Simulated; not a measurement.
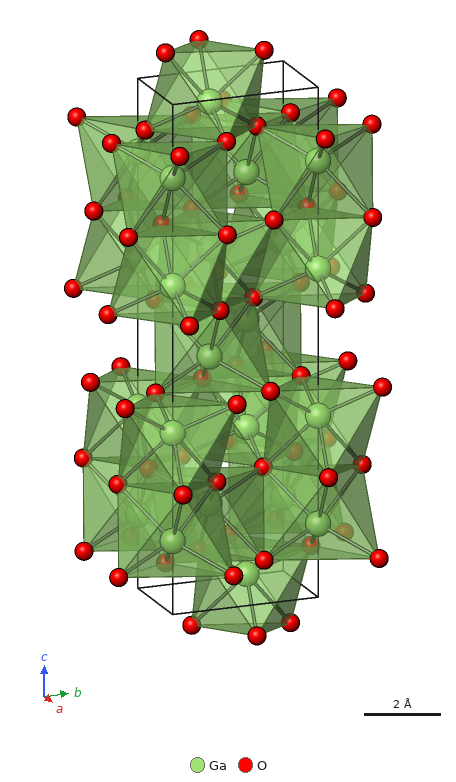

Figure 1. The structure (polyhedral view of the cell 3 times as large as that of the calculation, set on its symmetry axes, seen slightly off an axis; polyhedra are completed across the faces of the cell).

## Band-structure calculation of Ga2O3

The run: band-structure calculation of Ga2O3 (R-3c, 10 atoms in the cell). Method and program: DFT r2SCAN, scalar-relativistic, plane waves, PAW, no spin polarisation.

The structure derives from an entry of the Crystallography Open Database. Figures and captions count atoms from 1; the log counts them from 0 in places.

Log
```
scf.n_extra_bands = 25 over 44 filled bands (N_el = 88.0): the run solves 69 bands
Engine: dft, aarch64-unknown-linux-gnu
Pseudopotentials: kind: paw
Pseudopotential: Ga, paw, valence charge 13, recommended cutoff 500 eV (meta_gga), Ga.paw
Pseudopotential: O, paw, valence charge 6, recommended cutoff 500 eV (meta_gga), O.paw
Functional definition: r2SCAN
  parameter k0 = 0.174
  parameter k1 = 0.065
  parameter a1 = 4.9479
  exchange = r2scan_x(k0 = k0, k1 = k1, a1 = a1)
  correlation = r2scan_c
Crystal: 10 atoms, lattice volume = 100.589 Å³
Basis set: ecut = 500 eV, 2567 PW (Γ), exchange–correlation on 160×160×160 points (64 copies of the dense FFT grid, shifted against one another)
Bands: 69, of which v1, the nominal top of the filled ones, is band 44 counted from 1 (43 counted from 0)
Symmetry: 12 space group operations
Space group: R-3c (ITA 167), of the structure as read, at distance tolerance 4.7e-5 Å
k-points: 85 of 729
Non-local potential: Ga, projectors of the file, l = 0: 2, l = 1: 2, l = 2: 3, l = 3: 1
Non-local potential: O, projectors of the file, l = 0: 2, l = 1: 2, l = 2: 1
PAW form: soft (Blöchl's): semilocal exchange-correlation on the pseudo side does not see the compensation charge
PAW frozen core: Ga, regenerated for the run's functional (the file was generated under x = pbe(κ = 0.804, μ = 0.2195149727645171), c = pbe(β = 0.06672455060314922))
PAW frozen core: O, regenerated for the run's functional (the file was generated under x = pbe(κ = 0.804, μ = 0.2195149727645171), c = pbe(β = 0.06672455060314922))
PAW one-centre angular grid: Ga, 590 points (default); XC on 160 Gauss nodes
PAW one-centre angular grid: O, 302 points (default); XC on 160 Gauss nodes
Initial density: superposition of atomic densities (neutral atoms: chi_scale 0, normalization atom), corrected by the library's trained network
Initial wavefunctions: pseudopotential atomic-orbital guess
Functional: x = r2scan, c = r2scan; τ floored in thin density (d = 2e-4 eV/Å³)
SCF iter   1: F=—  HF=-18577.363439 eV  |F-HF|=—  |Δ(HF+E_count)|=         —  Δρ=1.44e-2  dr2=9.60e-2  dr2_τ=3.46e-1  ethr=1.77e-3  ⟨swp⟩=5.9  Hψ=24307  notcnv=0  defer=123
preconditioner: auto → Resta (q_TF=auto, 2.668 Å⁻¹)  ε∞=3.2  [insulator: Δε(μ)=3.088 eV  Ē_g=23.193 eV  σ=0.020 eV  W_gap=1.00  n_scr=26 (ndim 8)  ℏωp=34.7 eV  f_vac=0.018  D(μ)=0.00/eV (n_scr^D=0)  ε∞_Penn≈3.2]
SCF iter   2: F=—  HF=-18577.540155 eV  |F-HF|=—  |Δ(HF+E_count)|=   1.77e-1  Δρ=7.12e-3  dr2=2.78e-2  dr2_τ=1.09e-3  ethr=1.09e-4  ⟨swp⟩=2.3  Hψ=11042  notcnv=0  defer=1657
SCF iter   3: F=—  HF=-18577.540644 eV  |F-HF|=—  |Δ(HF+E_count)|=   4.89e-4  Δρ=3.50e-3  dr2=4.07e-3  dr2_τ=5.44e-4  ethr=3.16e-5  ⟨swp⟩=2.9  Hψ=8228  notcnv=0  defer=1657
SCF iter   4: F=—  HF=-18577.539674 eV  |F-HF|=—  |Δ(HF+E_count)|=   9.70e-4  Δρ=5.66e-4  dr2=1.92e-4  dr2_τ=6.73e-5  ethr=4.63e-6  ⟨swp⟩=2.0  Hψ=7906  notcnv=0  defer=1657
SCF iter   5: F=—  HF=-18577.539722 eV  |F-HF|=—  |Δ(HF+E_count)|=   4.81e-5  Δρ=1.37e-4  dr2=8.32e-6  dr2_τ=1.42e-6  ethr=2.18e-7  ⟨swp⟩=2.6  Hψ=8579  notcnv=0  defer=1657
SCF iter   6: F=—  HF=-18577.539733 eV  |F-HF|=—  |Δ(HF+E_count)|=   1.07e-5  Δρ=1.36e-5  dr2=1.47e-7  dr2_τ=1.33e-8  ethr=9.45e-9  ⟨swp⟩=2.0  Hψ=7948  notcnv=0  defer=1657
SCF iter   7: F=-18577.539733 eV  HF=-18577.539733 eV  |F-HF|=4.02e-9  |Δ(HF+E_count)|=   6.77e-8  Δρ=3.08e-6  dr2=9.49e-9  dr2_τ=3.82e-10  ethr=1.14e-10  ⟨swp⟩=12.8  Hψ=42002  notcnv=0
SCF 1 converged in 7 iterations: F = -18577.539733 eV  dr2 = 9.49e-9
  greatest PAW one-centre occupation: 0.997 electrons in one spin orbital (limit 2), on the Ga atom at site 3 (counted from 0), in its partial waves of l = 2
NSCF: frozen V_eff on 101 k-points
NSCF: frozen V_eff on 288 k-points
SCF converged after 7 iterations
Free energy (F): -18577.539733 eV
Harris-Foulkes:  -18577.539733 eV  (|F-HF|=4.02e-9)
Internal energy: -18577.539733 eV  (E = F + TS)
E sigma→0 (E₀):  -18577.539733 eV
Fermi energy:    9.701514 eV
--- Per-component energies (eV) ---
  E_band       = -101.328578
  E_kinetic    = 1519.856558
  E_local      = -8679.734458  (includes V_loc(G=0)·N_el)
  E_nonlocal   = 2031.197970
  E_hartree    = 3918.388305
  E_xc         = -681.902973
  E_vxc        = -859.917570  (∫ρ·V_xc dr)
  E_paw        = -9021.209346  (= ΣΔE_a)
  E_vpaw       = -2000.651995  (= ΣTr[D̂ρ^β])
  E_aug_tail   = 0.005723  (compensation charges beyond the density's cutoff)
  E_vtau       = 51.134481  (kinetic-family band-sum trace: ∫τ·v_τ [+ j·A + Jᵃ·Aᵃ] dr)
  E_ewald      = -7661.337587
  E_core_change = -2.803925  (= ΣΔE_core)
  E_smearing   = -0.000000  (= −TS)
  E_closure    = -0.000000  (closes the sum)
  Σ components = -18577.539733   (vs F -18577.539733, Δ=0.00e0)
--- Forces (eV/Å), atoms counted from 1 ---
  atom   1  Ga    -0.00000000    -0.00000000    -0.05202170
  atom   2  Ga    -0.00000000     0.00000000     0.05202170
  atom   3  Ga     0.00000000    -0.00000000     0.05202170
  atom   4  Ga     0.00000000    -0.00000000    -0.05202170
  atom   5  O      0.02555001     0.00000000    -0.00000000
  atom   6  O     -0.01277501     0.02212696     0.00000000
  atom   7  O     -0.01277501    -0.02212696     0.00000000
  atom   8  O     -0.02555001    -0.00000000    -0.00000000
  atom   9  O      0.01277501    -0.02212696    -0.00000000
  atom  10  O      0.01277501     0.02212696     0.00000000
  max |Σ_I F_I| component: 3.47e-18 eV/Å
--- Stress (GPa, compression-positive) ---
       -9.488986       0.000000       0.000000
        0.000000      -9.488986       0.000000
        0.000000       0.000000      -8.369492
  P = ⅓ Tr σ = -9.1158 GPa (-91.158 kbar)
--- Band table (eV; the first three rows and the last of 85) ---
  k-point 0: bands = ["-11.4190", "-9.6034", "-9.6034", "-9.5975", "-9.5751", "-9.5751", "-4.9077", "-4.9077", "-4.8324", "-4.8324", "-4.7480", "-4.7153", "-4.6752", "-4.6752", "-4.6502", "-4.6502", "-4.6071", "-4.6071", "-4.5467", "-4.5447", "-4.5361", "-4.5361", "-4.3421", "-4.3421", "-3.8208", "-3.8208", "1.1884", "1.8861", "3.0944", "3.0944", "4.0932", "4.3807", "4.6935", "4.6935", "5.0038", "7.1855", "7.1855", "7.6415", "7.6415", "7.8480", "7.8480", "7.8803", "7.9355", "7.9355", "11.2471", "15.2679", "15.5110", "17.4973", "18.9463", "18.9463", "18.9721", "19.6693", "19.9678", "19.9678", "21.0623", "21.8711", "21.8711", "22.4192", "22.8136", "22.8136", "25.4425", "25.4425", "25.5347", "26.9386", "27.5669", "28.5448", "28.5448", "29.5540", "29.5540"]
  k-point 1: bands = ["-11.3673", "-9.6677", "-9.6093", "-9.6090", "-9.5764", "-9.5630", "-4.9015", "-4.8989", "-4.8289", "-4.8261", "-4.7486", "-4.7184", "-4.6734", "-4.6725", "-4.6539", "-4.6517", "-4.6126", "-4.6094", "-4.5491", "-4.5403", "-4.5354", "-4.5249", "-4.3539", "-4.3409", "-3.8664", "-3.8340", "1.2577", "1.8490", "2.8962", "3.3352", "3.8730", "4.5447", "4.6900", "5.0296", "5.3284", "6.8228", "7.1572", "7.4539", "7.5948", "7.6344", "7.6977", "7.8236", "7.9918", "8.0453", "11.6625", "15.2192", "15.6759", "17.3278", "18.2890", "18.8863", "19.4739", "19.4980", "20.1836", "20.4021", "20.9766", "21.7588", "21.8242", "22.3439", "22.7441", "22.8652", "24.9046", "25.4703", "25.7116", "26.7993", "27.6336", "27.8267", "28.2337", "28.4547", "29.6210"]
  k-point 2: bands = ["-11.2171", "-9.8293", "-9.6273", "-9.6259", "-9.5783", "-9.5648", "-4.8805", "-4.8796", "-4.8168", "-4.8143", "-4.7504", "-4.7214", "-4.6734", "-4.6697", "-4.6627", "-4.6601", "-4.6203", "-4.6138", "-4.5620", "-4.5462", "-4.5339", "-4.4635", "-4.3875", "-4.3341", "-3.9775", "-3.8794", "1.4543", "1.8577", "2.5392", "3.6964", "3.8535", "4.5626", "5.2157", "5.5821", "5.8466", "6.0916", "6.8792", "6.9148", "7.3140", "7.5558", "7.5937", "7.6775", "7.9923", "8.1247", "12.5691", "15.1230", "15.9267", "16.9016", "17.8073", "18.4690", "19.6869", "20.0250", "20.5805", "20.5812", "20.9128", "21.5822", "21.6431", "22.1912", "22.6147", "23.0360", "24.3930", "25.3997", "25.7813", "25.8509", "26.8604", "26.9537", "28.0851", "28.7882", "29.4147"]
  k-point 84: bands = ["-10.6306", "-10.5323", "-9.6441", "-9.6152", "-9.5920", "-9.5693", "-4.8498", "-4.8419", "-4.8201", "-4.8109", "-4.7952", "-4.7915", "-4.6939", "-4.6939", "-4.6902", "-4.6838", "-4.5633", "-4.5612", "-4.5535", "-4.5427", "-4.4936", "-4.4870", "-4.3139", "-4.2947", "-4.0445", "-4.0120", "2.1894", "2.2396", "3.5853", "3.7659", "4.1882", "4.5855", "4.6107", "4.7443", "5.7630", "5.8430", "6.4082", "6.5409", "6.9852", "7.1337", "7.7140", "7.7210", "7.8394", "7.8536", "14.4106", "14.6183", "16.3872", "16.5784", "17.9865", "18.1332", "19.7238", "19.8260", "20.8487", "20.9453", "21.6829", "21.7565", "21.8167", "21.9564", "22.1840", "22.1911", "24.1704", "24.2788", "25.6869", "25.7525", "26.0754", "26.0800", "28.8857", "29.0855", "30.3745"]
--- Löwdin populations: 10 sites ---
  site symbol       q [e]
     0     Ga     11.9105
     1     Ga     11.9105
     2     Ga     11.9105
     3     Ga     11.9105
     4      O      6.6806
     5      O      6.6806
     6      O      6.6806
     7      O      6.6806
     8      O      6.6806
     9      O      6.6806
  spilling = 0.003115 (of n_electrons = 88.000000)
--- Bader charges: 10 sites ---
  site symbol  charge [e]  shift [e]
     0     Ga      1.9884     0.0106
     1     Ga      1.9884     0.0106
     2     Ga      1.9884     0.0106
     3     Ga      1.9884     0.0106
     4      O     -1.3256     0.0070
     5      O     -1.3256     0.0070
     6      O     -1.3256     0.0070
     7      O     -1.3256     0.0070
     8      O     -1.3256     0.0070
     9      O     -1.3256     0.0070
  estimated error of the sums over rays = 4.2e-4 e
```

File populations.tsv
```
# site	symbol	l	j	q
# orbitals = lowdin
# n_electrons = 88.000000
# spilling = 0.003115
0	Ga	0_4S	-	0.699115
0	Ga	1_4P	-	1.219296
0	Ga	2_3D	-	9.992124
1	Ga	0_4S	-	0.699115
1	Ga	1_4P	-	1.219296
1	Ga	2_3D	-	9.992124
2	Ga	0_4S	-	0.699115
2	Ga	1_4P	-	1.219296
2	Ga	2_3D	-	9.992124
3	Ga	0_4S	-	0.699115
3	Ga	1_4P	-	1.219296
3	Ga	2_3D	-	9.992124
4	O	0_2S	-	1.674742
4	O	1_2P	-	5.005888
5	O	0_2S	-	1.674742
5	O	1_2P	-	5.005888
6	O	0_2S	-	1.674742
6	O	1_2P	-	5.005888
7	O	0_2S	-	1.674742
7	O	1_2P	-	5.005888
8	O	0_2S	-	1.674742
8	O	1_2P	-	5.005888
9	O	0_2S	-	1.674742
9	O	1_2P	-	5.005888
```

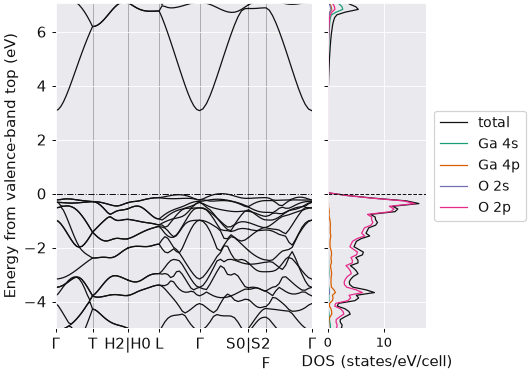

Figure 2. Band structure along Γ–T–H2|H0–L–Γ–S0|S2–F–Γ and density of states (projected on Löwdin-orthogonalised atomic shells), with energies from the valence-band top. There is a gap of 3.08 eV on this path, indirect, from between Γ and S0 to Γ.

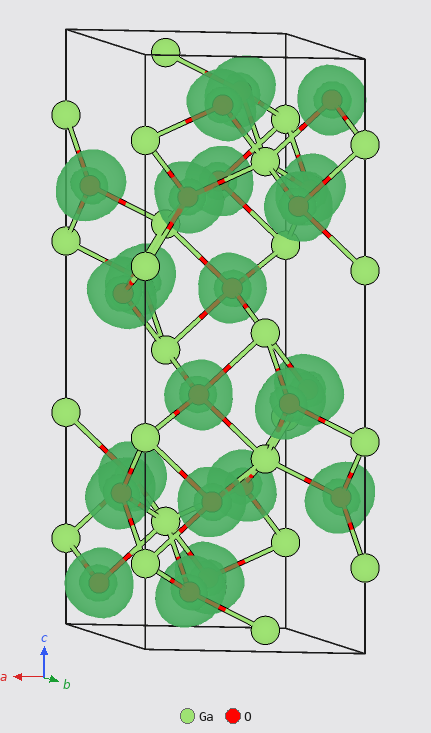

Figure 3. Isosurface of the ELF at 0.75 (green), seen at an oblique angle. Core shells and regions of very low density are left out. Sticks mark near contacts. The outline is the cell set on symmetry axes. Values along some short contacts: Ga–O (1.95 Å): the ELF is about 0.35 at the midpoint. Ga–O (2.11 Å): the ELF is about 0.30 at the midpoint. The plotted fields are those of the smooth pseudo-waves, so they aren't physical inside the PAW spheres.

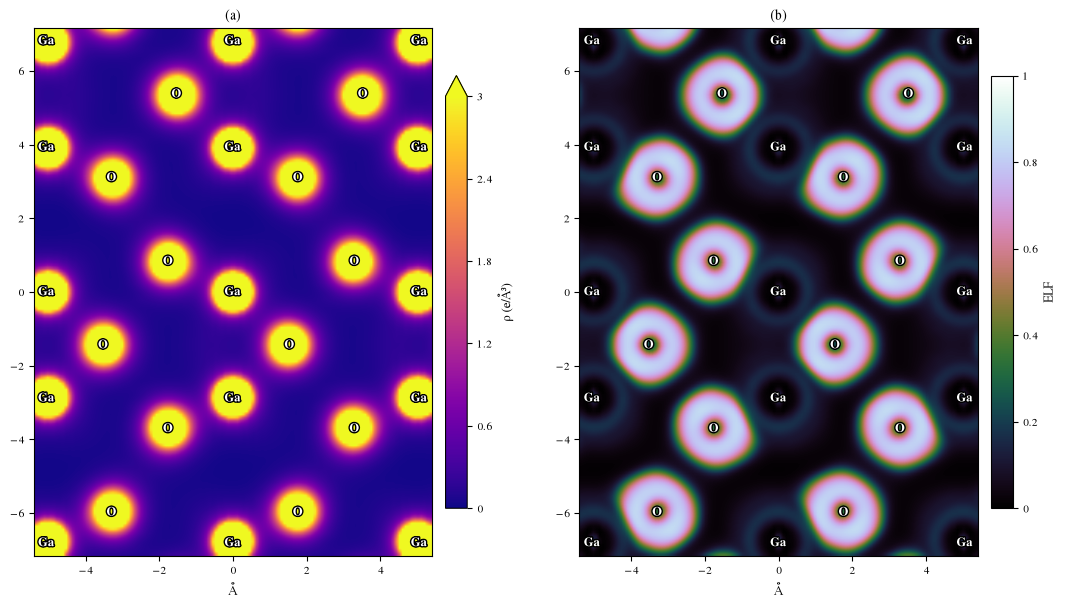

Figure 4. (a) valence pseudo-density; (b) ELF on the (100) plane of the conventional cell. The section cuts through Ga and O sites. Ga–O (1.95 Å): the density is about 0.66 e/Å³ at the midpoint; the ELF is about 0.35 at the midpoint. Ga–O (2.11 Å): the density is about 0.47 e/Å³ at the midpoint; the ELF is about 0.30 at the midpoint. Away from the nuclei the density in this plane falls to 0.03 e/Å³ at its lowest.

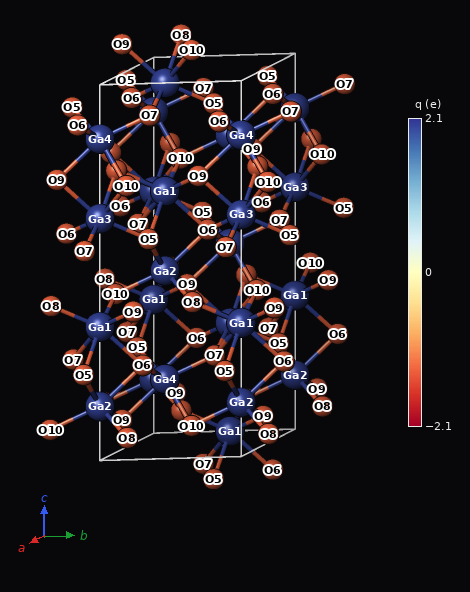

Figure 5. Bader charges, as the colour of each atom (ball-and-stick view of the cell 3 times as large as that of the calculation, set on its symmetry axes, seen slightly off an axis; bonded neighbours outside the cell are drawn too; atoms are numbered from 1 in the order of the input). By element: Ga +1.99 and O −1.33 e.

This output came from the following input.

Input
```yaml
crystal:
  lattice:
    - [2.528721336, 1.459957944, 4.5410699527]
    - [-2.528721336, 1.459957944, 4.5410699527]
    - [0.0, -2.919915888, 4.5410699527]
  atoms:
    - { symbol: Ga, position: [0.3558685514, 0.3558685514, 0.3558685514] }
    - { symbol: Ga, position: [0.1441314486, 0.1441314486, 0.1441314486] }
    - { symbol: Ga, position: [0.6441314486, 0.6441314486, 0.6441314486] }
    - { symbol: Ga, position: [0.8558685514, 0.8558685514, 0.8558685514] }
    - { symbol: O, position: [0.5531736383, 0.9468263617, 0.25] }
    - { symbol: O, position: [0.25, 0.5531736383, 0.9468263617] }
    - { symbol: O, position: [0.9468263617, 0.25, 0.5531736383] }
    - { symbol: O, position: [0.4468263617, 0.0531736383, 0.75] }
    - { symbol: O, position: [0.75, 0.4468263617, 0.0531736383] }
    - { symbol: O, position: [0.0531736383, 0.75, 0.4468263617] }
basis:
  ecutwfc: 500
kpoints:
  mp_grid: { grid: [9, 9, 9] }
  band_path:
    path:
      - [[0.0, 0.0, 0.0], [0.5, 0.5, 0.5], [0.76442479, 0.23557521, 0.5]]
      - [[0.5, -0.23557521, 0.23557521], [0.5, 0.0, 0.0], [0.0, 0.0, 0.0], [0.3677876, -0.3677876, 0.0]]
      - [[0.6322124, 0.0, 0.3677876], [0.5, 0.0, 0.5], [0.0, 0.0, 0.0]]
    npoints: 14
hamiltonian:
  xc: r2scan
scf:
  occupations: { method: gaussian, width: 0.02 }
  n_extra_bands: 25
output:
  forces: true
  stress: true
  eigenvalues: true
  populations: true
  dos: { projected: true, de: 0.02, nscf_kmesh: { grid: [14, 14, 14] } }
  bader: true
  write_density: true
  write_potential: true
  elf: true
  volumetric_format: npy
```

Launched with:
```bash
dft run input.yaml --threads 4 --pin off --max-ram 10240MiB --backend cpu --events-out ev --progress --plain --runs-dir out
```

Results in brief

| quantity | value |
| --- | --- |
| outcome | converged |
| space group (tolerance 0.01 Å) | R-3c (167) |
| electrons treated | 88 |
| free energy | −18577.5397 eV |
| Fermi energy | 9.702 eV |
| gap on the k-point mesh | 3.09 eV |
| gap on the band path | 3.08 eV |
| pressure | −9.12 GPa |
| largest force (length of the vector) | 0.052 eV/Å |
| hardware | 4 threads of Arm Neoverse V1, 24 GiB of memory available, shared host |
| wall time | 97 s (CPU time 6.4 min) |
| peak memory | 1.7 GiB |

The cell is under a tension of 9.1 GPa at this level, so it is not at its volume of zero pressure.
